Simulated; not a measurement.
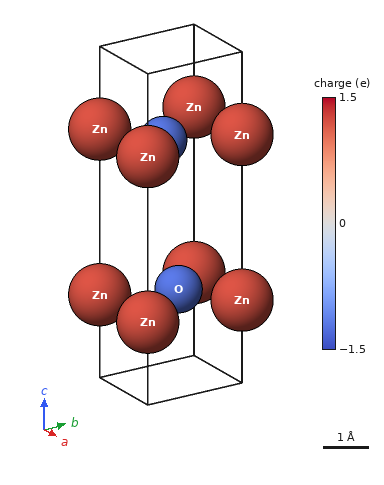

We look at a spheres-only model of the crystal slightly off an axis. The wireframe shows the simulation cell. The atoms of this ZnO cell are coloured by their Bader charge.

All computed values are from DFT PBE, scalar-relativistic, plane waves, PAW. Settings: wavefunction cutoff 420 eV, a 12×12×4 mesh of k-points, Gaussian smearing of 0.02 eV, no spin polarisation.

**Which way does the charge move?**

Most positive: Zn; most negative: O. Charges: about Zn +1.2 e; O -1.2 e.

The structure was taken from a structure listed in the Materials Project. Earlier steps of the study may have refined or changed the cell and positions. A calculation with the program used it as input.

Run time: a run of the PBE single point behind this (4 atoms in its input) needed 2.4 min on one thread of Intel Xeon at 2.5 GHz (Skylake/Cascade Lake), with a peak memory of 0.45 GiB. The host was shared with other jobs. The program was a development build.
